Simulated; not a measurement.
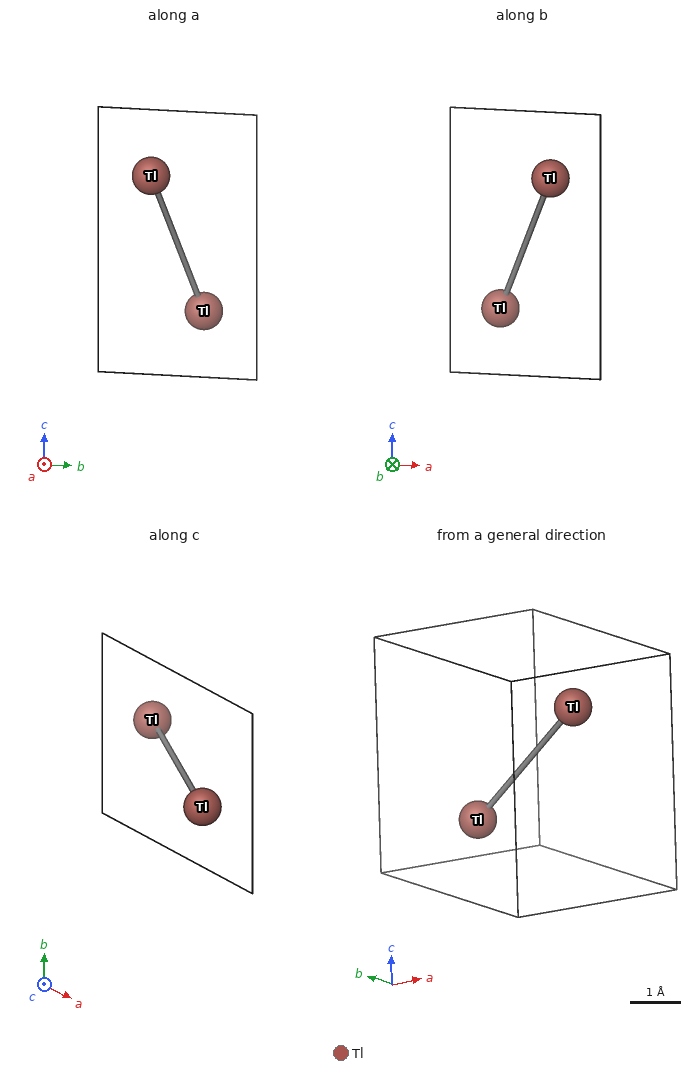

A ball-and-stick rendering, viewed along the a axis, along the b axis, along the c axis and from a general direction. The lines enclose the conventional unit cell; boundary atoms appear with their images.

Size of the cell: a = 3.47 Å, b = 3.66 Å, c = 5.39 Å, α = 91.89°, β = 91.62°, γ = 118.19°.

Bonds shown: Tl–Tl up to 3.54 Å (cut-off distances).

Q: How many atoms belong to the cell?

A: 2 (thallium), counting shared atoms by their share.

Q: What is the Hermann-Mauguin symbol of the space group?

A: P-1 (No. 2), with Tl on 2i.

Its origin is a measured structure from the Crystallography Open Database. Earlier steps of the study may have refined or changed the cell and positions. It was set up as input for a calculation with the program.

Timing: the PBE single point behind this (2 atoms in its input) lasted 0.07 s of wall time on one thread (processor not recorded). The program was a development build.
